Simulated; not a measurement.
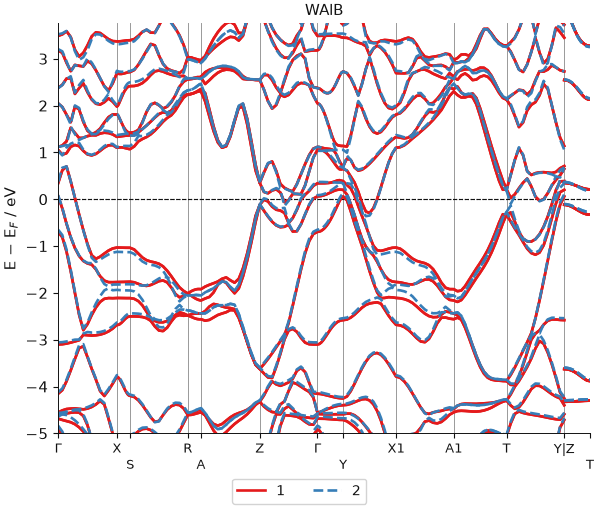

Band structures of WAlB, space group Cmcm, 6 atoms in the primitive cell (a = 7.14 Å, b = 7.14 Å, c = 3.10 Å, α = 90.00°, β = 90.00°, γ = 154.06°), by two methods on the same cell. Each is counted from its own Fermi level.

**Which curve is which? The methods: PBEsol, PBEsol+SOC.**

1 is PBEsol+SOC; 2 is PBEsol. PBEsol+SOC gives a metal and PBEsol gives a metal. Spin-orbit coupling splits levels that are degenerate without it.

Settings. PBEsol+SOC: built-in PAW, spin-orbit coupling, no magnetisation, 9×9×9 k mesh, 420 eV cutoff, Fermi-Dirac smearing of 0.05 eV. PBEsol: built-in PAW, no spin polarisation, no spin-orbit coupling, 9×9×9 k mesh, 420 eV cutoff, Fermi-Dirac smearing of 0.05 eV.

In reduced coordinates of the cell that was run, X is (0.263, 0.263, 0), S is (0, 0.5, 0), R is (0, 0.5, 0.5), A is (0.263, 0.263, 0.5), Z is (0, 0, 0.5), Y is (−0.5, 0.5, 0), X1 is (−0.263, 0.737, 0), A1 is (−0.263, 0.737, 0.5) and T is (−0.5, 0.5, 0.5). The PAW data sets were made with another functional. The cell comes from a database of computed structures, and whether it is the stable form of this composition wasn't checked.

Wall-clock times with 6 atoms in the input: PBEsol band structure, 18 s; PBEsol band structure with spin-orbit coupling, 2.3 min. They ran on 2 threads of Intel Xeon Platinum 8259CL (Skylake/Cascade Lake). This isn't a like-for-like benchmark. The hosts were shared with other jobs. The program was a development build.
